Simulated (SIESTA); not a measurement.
## Energy of SnSe along an even scaling of the cell

System: SnSe (Pnma, 8 atoms in the cell).
Method: Kohn-Sham DFT of a periodic cell, PBEsol, PseudoDojo 0.4 standard, converted to PSML, no spin polarisation (SIESTA 5.4.2).

The 7 runs differ only in the geometry, by an even scaling of the cell at fixed fractional positions. The structure derives from an entry of the Crystallography Open Database.

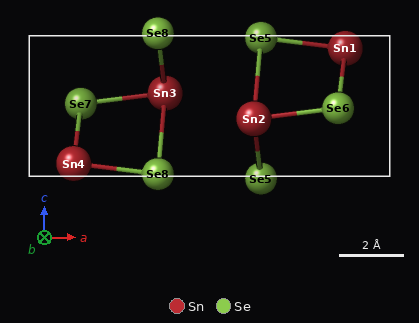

Figure 1. The structure of run 4 (ball-and-stick view of the cell of the calculation, along the b axis; atoms are numbered from 1 in the order of the input). An atom can appear more than once, as a periodic image.

### Input of run 4
```
SystemName                      SnSe
SystemLabel                     SnSe
NumberOfSpecies                 2
NumberOfAtoms                   8
%block ChemicalSpeciesLabel
  1  50 Sn
  2  34 Se
%endblock ChemicalSpeciesLabel

LatticeConstant                 1.0 Ang
%block LatticeVectors
    11.4200000000     0.0000000000     0.0000000000
     0.0000000000     4.1900000000     0.0000000000
     0.0000000000     0.0000000000     4.4600000000
%endblock LatticeVectors
AtomicCoordinatesFormat         Fractional
%block AtomicCoordinatesAndAtomicSpecies
     0.8770000000     0.7500000000     0.9090000000  1  Sn
     0.6230000000     0.2500000000     0.4090000000  1  Sn
     0.3770000000     0.7500000000     0.5910000000  1  Sn
     0.1230000000     0.2500000000     0.0910000000  1  Sn
     0.6430000000     0.7500000000     0.9840000000  2  Se
     0.8570000000     0.2500000000     0.4840000000  2  Se
     0.1430000000     0.7500000000     0.5160000000  2  Se
     0.3570000000     0.2500000000     0.0160000000  2  Se
%endblock AtomicCoordinatesAndAtomicSpecies

%block kgrid.MonkhorstPack
    2   0   0  0.0
    0   4   0  0.0
    0   0   4  0.0
%endblock kgrid.MonkhorstPack
XC.Functional                   GGA
XC.Authors                      PBEsol
PAO.BasisSize                   DZP
PAO.EnergyShift                 0.003 Ry
Mesh.Cutoff                     500 Ry
OccupationFunction              FD
ElectronicTemperature           0.05 eV
MaxSCFIterations                120
SCF.MustConverge                false
SCF.Mixer.Method                Pulay
SCF.Mixer.Weight                0.25
SCF.Mixer.History               8
SCF.DM.Tolerance                5.0e-05
SCF.H.Tolerance                 1.0e-03 eV
WriteForces                     true
Charge.Mulliken                 end
%block PAO.Basis
  Sn 4
  n=5 0 2
    6.406 0.000
  n=5 1 2
    8.599 0.000
  n=4 2 2
    3.767 0.000
  n=5 2 1
    8.599
  Se 4
  n=4 0 2
    5.129 0.000
  n=4 1 2
    6.708 0.000
  n=3 2 2
    2.662 0.000
  n=4 2 1
    6.708
%endblock PAO.Basis
```

Command:
```bash
siesta < SnSe.fdf > SnSe.out 2>&1
```

Run 6 differs from it as follows:
```diff
-    11.4200000000     0.0000000000     0.0000000000
-     0.0000000000     4.1900000000     0.0000000000
-     0.0000000000     0.0000000000     4.4600000000
+    11.5702803916     0.0000000000     0.0000000000
+     0.0000000000     4.2451379020     0.0000000000
+     0.0000000000     0.0000000000     4.5186909410
```

### Results, with one run withheld

| run | volume per atom (Å³) | free energy per atom, from the lowest run given (meV) | pressure (GPa) | gap on the mesh (eV) |
| --- | --- | --- | --- | --- |
| 1 | 25.076 | 30.51 | 5.09 | 0.92 |
| 2 | 25.609 | 16.15 | 3.58 | 0.98 |
| 3 | 26.143 | 6.49 | 2.25 | 1.04 |
| 4 | 26.676 | 1.15 | 0.99 | 1.09 |
| 5 | 27.210 | 0.00 | −0.14 | 1.12 |
| 6 | 27.743 | ? | ? | ? |
| 7 | 28.277 | 7.59 | −2.07 | 1.19 |

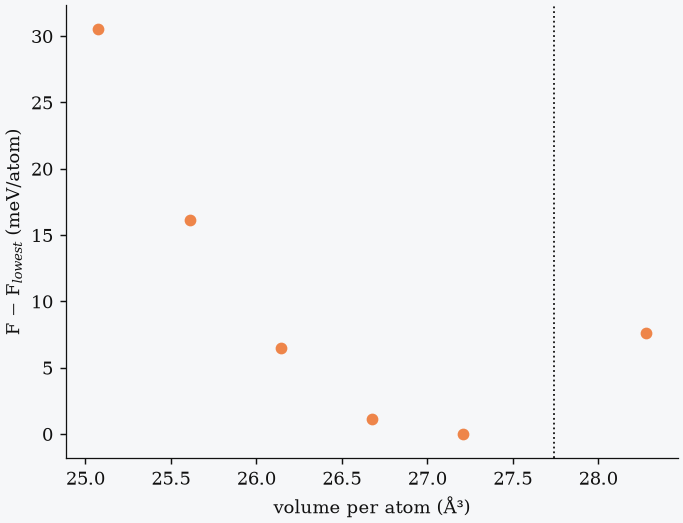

Figure 2. Free energy per atom of the runs given; the dotted line marks run 6.

Estimate the energy of run 6 from the others.

A cubic polynomial in V^(−2/3) (the Birch–Murnaghan form), fitted to the 6 runs given, misses them by at most 0.09 meV per atom. With x = V^(−2/3) − 0.11261 Å⁻², it reads F = 2.8481 + 3184.3 x + 8.5811e+05 x² + 7.8422e+05 x³ (meV per atom). At run 6 it gives 2.16 meV per atom, and the run itself gives 2.19. The slope of the fit gives a pressure −dF/dV of −1.17 GPa there, and the run prints −1.15 GPa. The fit has its minimum at 27.132 Å³ per atom, where V d²F/dV² gives 55 GPa. Cell shape and fractional positions are held, so this is the stiffness under even scaling; the relaxed bulk modulus wasn't computed and can be far lower in a crystal of layers, chains or molecules like this one. The gap on the mesh goes, without turning, from 0.92 eV in run 1 to 1.19 eV in run 7; run 6 has 1.16 eV. These are gaps of this functional on this mesh, which can miss the band edges; they aren't the measured gap.

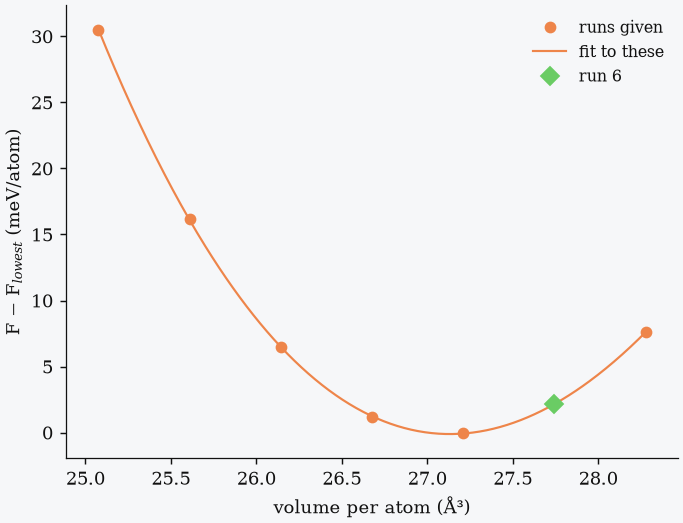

Figure 3. The fit and the withheld run.

### Some lines of the output (run 6)
```
[...]
outcell: Cell volume (Ang**3)        :    221.9465
stepf: Fermi-Dirac step function
siesta: Etot    =    -21739.888249
siesta: FreeEng =    -21739.888249
        iscf     Eharris(eV)        E_KS(eV)     FreeEng(eV)     dDmax    Ef(eV) dHmax(eV)
siesta: E_KS(eV) =           -21740.9218
siesta: E_KS - E_eggbox =    -21740.9218
siesta: Etot    =    -21740.921757
siesta: FreeEng =    -21740.921759
siesta:         Fermi =      -4.445359
siesta: Cell volume =        221.946512 Ang**3
    Orbital volume contribution        =           8.590771 eV
```

Notes: Points of doubt noted for this run: mulliken charges of long orbitals. With a small basis of atomic orbitals these values can differ much from converged plane-wave results.

Cost: 7 timed runs behind this (PBEsol single point; inputs of 8 atoms) took 99 s to 1.8 min of wall time each (median 1.7 min), on one thread of Arm Neoverse V2. Launch command of the longest: `siesta SnSe.fdf > SnSe.out 2>&1`. The hosts were shared with other jobs.
